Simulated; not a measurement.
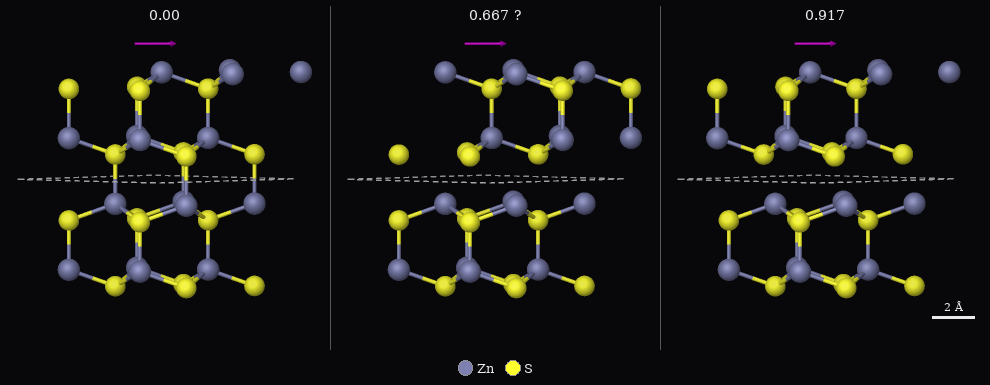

A crystal of ZnS (R3m): the crystal above a cut along the (0 0 −1) plane of the conventional cell (between a plane of Zn below and one of S above, 2.36 Å apart) is slid rigidly by fractions of an in-plane lattice vector 6.66 Å long (a generalised stacking fault). One cut stands in each cell, which starts 18.9 Å high; nothing is relaxed, and the dashed outline marks the cut, the arrow on top the direction of slip. A ball-and-stick model of the layers on both sides of the cut, seen from the side, nearly along the cut plane.

Level of theory: DFT PBE, scalar-relativistic, plane waves, PAW. (plane-wave cutoff 420 eV; k-point mesh 8 × 8 × 2; occupations gaussian; smearing width 0.05 eV; no spin polarisation). Energies (free energies at the smearing named) are counted from the relaxed crystal.

```json
{"slip (fraction of the lattice vector)": "0.0000", "γ (mJ/m²)": "0"}
{"slip (fraction of the lattice vector)": "0.0833", "γ (mJ/m²)": "116"}
{"slip (fraction of the lattice vector)": "0.1667", "γ (mJ/m²)": "441"}
{"slip (fraction of the lattice vector)": "0.2500", "γ (mJ/m²)": "785"}
{"slip (fraction of the lattice vector)": "0.3333", "γ (mJ/m²)": "902"}
{"slip (fraction of the lattice vector)": "0.4167", "γ (mJ/m²)": "871"}
{"slip (fraction of the lattice vector)": "0.5000", "γ (mJ/m²)": "933"}
{"slip (fraction of the lattice vector)": "0.5833", "γ (mJ/m²)": "1140"}
{"slip (fraction of the lattice vector)": "0.6667", "γ (mJ/m²)": "?"}
{"slip (fraction of the lattice vector)": "0.7500", "γ (mJ/m²)": "1062"}
{"slip (fraction of the lattice vector)": "0.8333", "γ (mJ/m²)": "541"}
{"slip (fraction of the lattice vector)": "0.9167", "γ (mJ/m²)": "130"}
```

**One row is withheld. What is its energy?**

A straight line between the two neighbours gives 1101 mJ/m². A cubic through the four nearest rows (0.5000, 0.5833, 0.7500, 0.8333) gives, with Lagrange weights, (−0.1667)(933) + (0.6664)(1140) + (0.6672)(1062) + (−0.1669)(541) = 1222 mJ/m². The calculation gives 1292 mJ/m², so the cubic is 70 mJ/m² too low and the straight line 191 mJ/m² too low, as the curve bends downwards here. The cubic misses by much of the step between rows, so the curve changes faster here than four points can follow.

The whole profile:

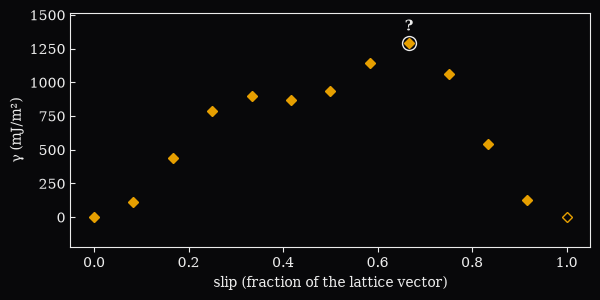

Cost: 12 of the runs behind this (PBE single point; inputs of 12 atoms) took 25 to 33 s of wall time each (median 27 s), on 2 threads of Intel Xeon Platinum 8259CL (Skylake/Cascade Lake). Launch command: `dft run input.yaml --threads 2 --pin off --max-ram 5120MiB --backend cpu --events-out ev --progress --plain --runs-dir out`. The hosts were shared, so the times are rough. The program was a development build.
